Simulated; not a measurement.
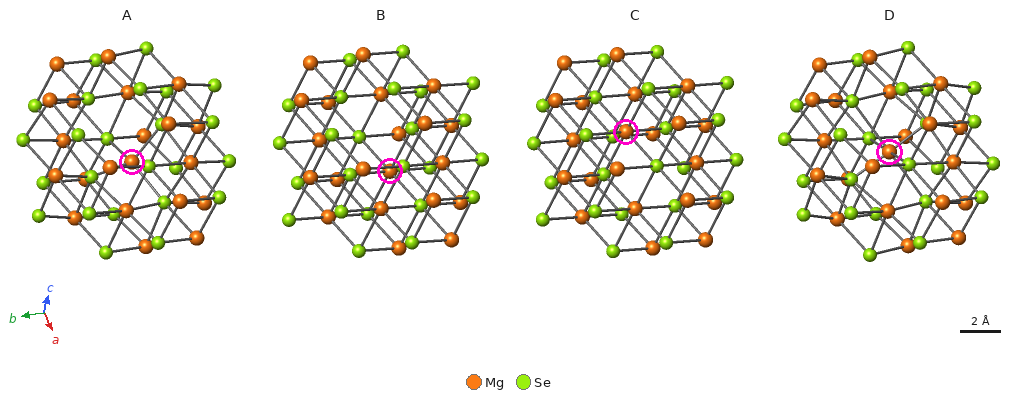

4 geometries from a converged minimum-energy path of a defect cell of composition Mg$_{7}$Se$_{8}$ with a Mg vacancy (15 atoms in the cell), shuffled. Style: ball-and-stick. Shown: the atoms within 6.2 Å of the middle of the path, from a free direction. The moving atom is ringed, with any periodic copies. Bonds to atoms that aren't drawn are left out.

Theory: DFT, PAW plane waves, PBE. Run with plane-wave cutoff 420 eV; k-point mesh 2 × 2 × 2; cold smearing 0.15 eV; 3 movable images; climbing image; force threshold 0.1 eV/Å; iteration limit 40.

### Which of them lies highest in energy?

D. In order along the path, whose images run from 0 to 4: C (image 0, 0.00 eV), D (image 2, +0.99 eV), A (image 3, +0.39 eV), B (image 4, 0.00 eV). It is a vacancy jump: a nearby atom moves into the empty site and leaves its own site empty. A Mg atom travels furthest, 3.92 Å from end to end, along +a, on a straight line. At the highest image its nearest neighbour (Se) is 2.41 Å away, against 2.76 Å at the start, and the surrounding atoms stand up to 0.43 Å off the mean of their end positions.

Limits of the set-up: the k-point mesh may be coarse for a cell with partly filled bands; the periodic images lie only 7.8 Å apart, so the values are limited by the cell's size.

The run behind this (15 atoms in its input) took 2.4 min of wall time on 4 threads of Arm Neoverse V2, with a peak memory of 1.8 GiB. The command was `dft run input.yaml --threads 4 --pin off --max-ram 8192MiB --backend cpu --events-out ev --progress --plain --runs-dir out`. The host was shared, so the time is rough. The program was a development build.
